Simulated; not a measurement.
The calculation's input:

```
crystal:
  lattice:
    - [5.76536787, 0.0, 0.0]
    - [-2.882683935, 4.9929550376, 0.0]
    - [0.0, 0.0, 7.412331]
  atoms:
    - { symbol: K, position: [0.3333333333, 0.6666666667, 0.176333] }
    - { symbol: K, position: [0.0, 0.0, 0.5] }
    - { symbol: K, position: [0.6666666667, 0.3333333333, 0.823667] }
    - { symbol: Na, position: [0.0, 0.0, 0.0] }
    - { symbol: S, position: [0.6666666667, 0.3333333333, 0.268306] }
    - { symbol: S, position: [0.3333333333, 0.6666666667, 0.731694] }
    - { symbol: O, position: [0.192383, 0.807617, 0.802768] }
    - { symbol: O, position: [0.192383, 0.384766, 0.802768] }
    - { symbol: O, position: [0.615234, 0.807617, 0.802768] }
    - { symbol: O, position: [0.384766, 0.192383, 0.197232] }
    - { symbol: O, position: [0.807617, 0.615234, 0.197232] }
    - { symbol: O, position: [0.807617, 0.192383, 0.197232] }
    - { symbol: O, position: [0.6666666667, 0.3333333333, 0.466975] }
    - { symbol: O, position: [0.3333333333, 0.6666666667, 0.533025] }
kpoints:
  mp_grid: { grid: [5, 5, 3] }
scf:
  occupations: { method: fermi_dirac, width: 0.02 }
hamiltonian:
  xc: pbe
  pseudopotentials: { kind: paw, frozen_core: stored }
output:
  forces: true
  stress: true
  populations: true
  efg:
    quadrupole_moments_barn: { K: 0.0603, Na: 0.104, S: -0.0694, O: -0.02558 }
  write_density: true
  write_potential: true
  elf: true
  volumetric_format: npy
relax:
  f_tol: 0.02
  max_steps: 60
```

Run with:

```sh
dft run input.yaml --threads 1 --pin off --max-ram 3072MiB --backend cpu --events-out ev --progress --plain --runs-dir out
```

Below, planes, directions and counts refer to the conventional cell (a = 5.77 Å, b = 5.77 Å, c = 7.41 Å, α = 90.00°, β = 90.00°, γ = 120.00°).

The fields are those of the relaxed geometry.

Space group P-3m1; a cell that goes back to a database of computed crystals (as listed there, or changed since), not necessarily the ambient phase.

Level of theory: DFT, PBE, plane-wave PAW, default files, scalar-relativistic, frozen cores.

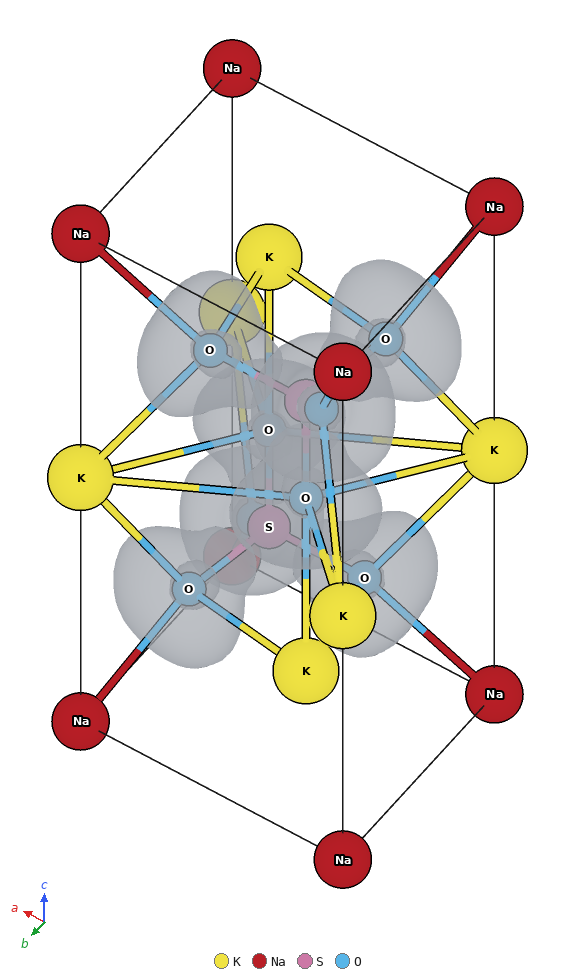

K3NaS2O8. Isosurface of the ELF at 0.65 (grey), seen at an oblique angle. Only the valence region is drawn (cores and ρ < 0.01 e/Å³ removed). Sticks mark near contacts.

In a PAW calculation such maps are meaningful between the atoms, not at the nuclei.

### Describe the localisation domains.

At this value the surface marks out eight regions on O in which the atom's valence shell and bonds are merged, counted in one cell of 14 atoms. Regions shared between cells count once. Profiles from the grid: S–O (1.48 Å): the ELF peaks at about 0.85 between the atoms. Na–O (2.40 Å): the ELF is about 0.05 at the midpoint; an ionic contact with no shared pair.

### Does the calculation make it a metal, or give it a gap?

It is gapped, with a Kohn–Sham gap of 5.3 eV at the computed k-points, an upper bound to the gap of this method.

Cost: the run behind this (14 atoms in its input) took 18 s on one thread of AMD EPYC 9R14 (Zen 4), with a peak memory of 0.56 GiB. The host was shared, and the program was a development build.
